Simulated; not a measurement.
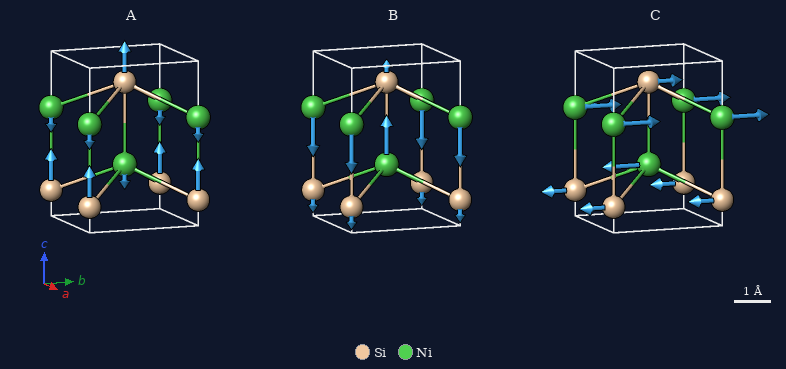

Modes of crystalline SiNi, space group Pmmn (No. 59), at the zone centre. Displacements are drawn as blue arrows; their common scale and sign are arbitrary. Style: ball-and-stick. Shown: the cell of the calculation, slightly off an axis.

The calculation used an electronic-structure code, DFT PBE, scalar-relativistic, plane waves, PAW.

The frequencies depend somewhat on the k-mesh and the smearing.

Give the symmetry species and the selection rules of each.

Answer. A is B₁u, infrared-active by symmetry (368 cm⁻¹). B is A_g, Raman-active by symmetry (242 cm⁻¹). C is B₃g, Raman-active by symmetry (186 cm⁻¹). The crystal has a centre of inversion, so no mode is both. In a metal the free carriers screen the infrared response.

Limits of the set-up: an element that often carries a moment was run without spin polarisation.

The PBE phonon run behind this took 8.5 min (wall time) on one thread of Intel Xeon Platinum 8175M (Skylake/Cascade Lake), with a peak memory of 1.9 GiB. The host was shared, so the time is rough. The program was a development build.
